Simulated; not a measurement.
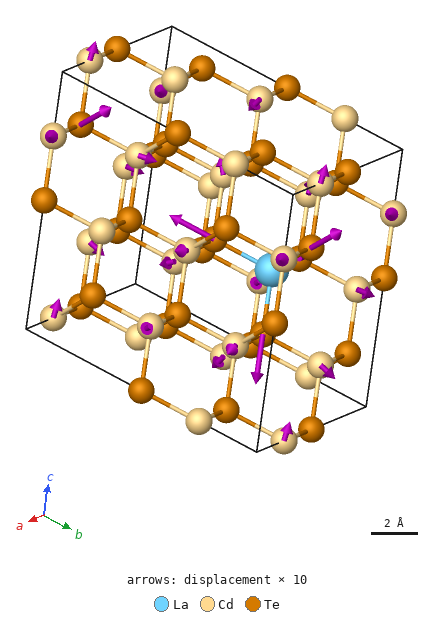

This is a relaxation of a defect cell of composition LaCd15Te16. The starting structure is drawn; purple arrows show the displacements, 10 times their true length.

The picture is a ball-and-stick view of the cell of the calculation (origin shifted), seen slightly off an axis.

All numbers below come from DFT PBE, scalar-relativistic, plane waves, PAW. Settings: plane-wave cutoff 420 eV; k-point mesh 2 × 2 × 2; occupations gaussian; smearing width 0.02 eV; mesh shifted by (0.5, 0.5, 0.5); collinear spin; atoms relaxed in a fixed cell; force threshold 0.03 eV/Å; at most 40 steps.

**Atoms of which element are displaced furthest, and by how much?**

Tellurium: up to 0.22 Å, against 0.09 Å for cadmium.

**What happened in the run?**

The largest moves, 0.22 Å, are those of Te atoms. By element the largest moves are Te 0.22 Å, Cd 0.09 Å. La stays in place. The cell doesn't change. Some distances before and after: La–Te 2.867 → 3.091 Å, Cd–Te 2.867 → 2.840 Å, Cd–Te 2.867 → 2.885 Å. Bond angles that change, for instance: Te–Cd–Te 109.5° → 104.5°, La–Te–Cd 109.5° → 105.7°, Cd–Te–Cd 109.5° → 112.9°. The energy falls by 0.789 eV per cell of the calculation in 3 geometry steps. The largest force component goes from 0.97 to 0.0079 eV/Å. The program noted that the starting moments weren't kept. The run took 4.6 min on 8 threads of Arm Neoverse V1, with other jobs on the host, peak memory 6.9 GiB.
